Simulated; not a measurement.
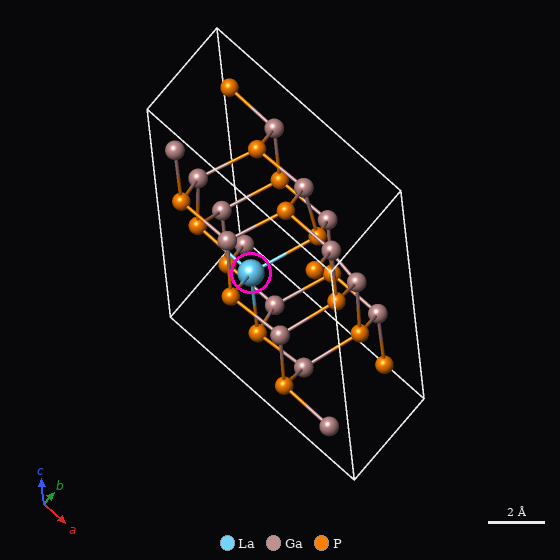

Ball-and-stick representation of a periodic structure, projected slightly off an axis. The wireframe shows the supercell. The host is GaP, in a cell of 32 sites, and the cell is neutral. A ring marks the defect's site.

Identify the point defect.

Lanthanum on a gallium site (a substitutional impurity). It is bonded to four P in a tetrahedral arrangement at about 2.7 Å.

The atoms were relaxed in the host's cell with DFT PBEsol, scalar-relativistic, plane waves, PAW.

Run time: the PBEsol relaxation behind this (32 atoms in its input) took 42 s on 8 threads of Arm Neoverse V1, with a peak memory of 1.5 GiB. The machine was shared, so the time is rough. The program was a development build.
